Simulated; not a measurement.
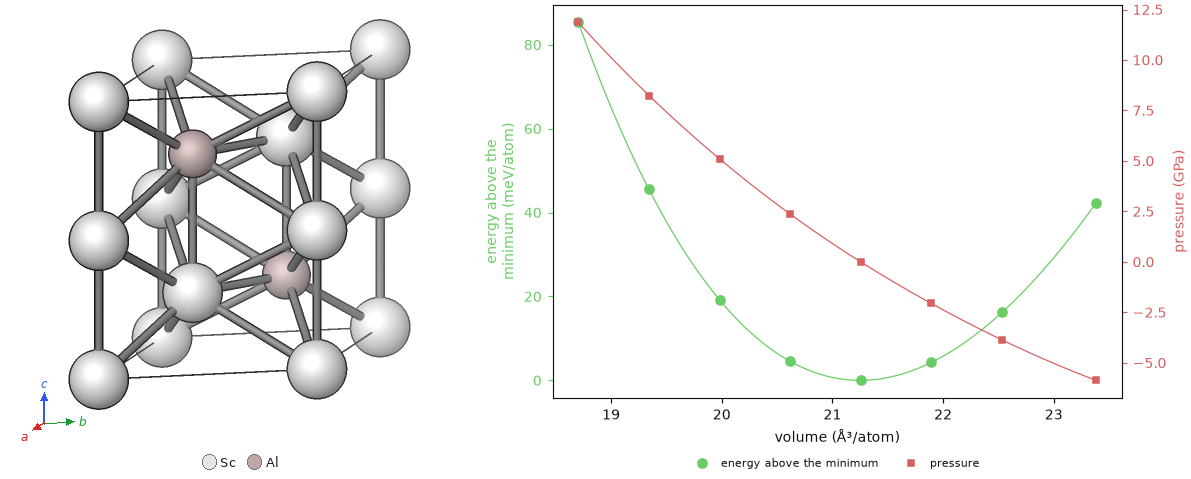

Calculation: third-order Birch-Murnaghan fit to density functional energies at scaled volumes of the given relaxed cell, shape and atoms relaxed at each volume (as far as symmetry leaves them free); energies count from the fitted minimum; plane waves with PAW datasets, Γ-centred k mesh. Level: r2SCAN, no spin polarisation.

wave cutoff 500 eV; k mesh 12×12×6; occupations Gaussian; smearing width 0.1 eV.

Cell as given: a = 4.888 Å, b = 4.888 Å, c = 6.163 Å, α = 90.00°, β = 90.00°, γ = 120.00°; 6 atoms.

Figure. Energy above the minimum and pressure against volume for Sc₂Al, space group P6_3/mmc (No. 194). The conventional cell is drawn beside the plot.

A third-order Birch–Murnaghan fit gives V0 = 21.25 Å³/atom, B0 = 73.5 GPa and B′ = 3.7. The energy above the minimum is 85.3 meV/atom at volume 18.704 Å³/atom and 42.2 meV/atom at 23.381 Å³/atom; the lowest computed point is at volume 21.255 Å³/atom (0.0 meV/atom). The pressure falls from 11.86 GPa at volume 18.704 Å³/atom to −5.87 GPa at 23.381 Å³/atom, and changes sign near 21.25 Å³/atom. The solid is metallic at every point.

Timing: 8 of the runs behind this (inputs of 6 atoms) took 32 s to 1.9 min of wall time each (median 59 s), on one thread of Intel Xeon 6975P-C (Granite Rapids) or Intel Xeon Platinum 8375C (Ice Lake). The hosts were shared, so the times are rough. The program was a development build.
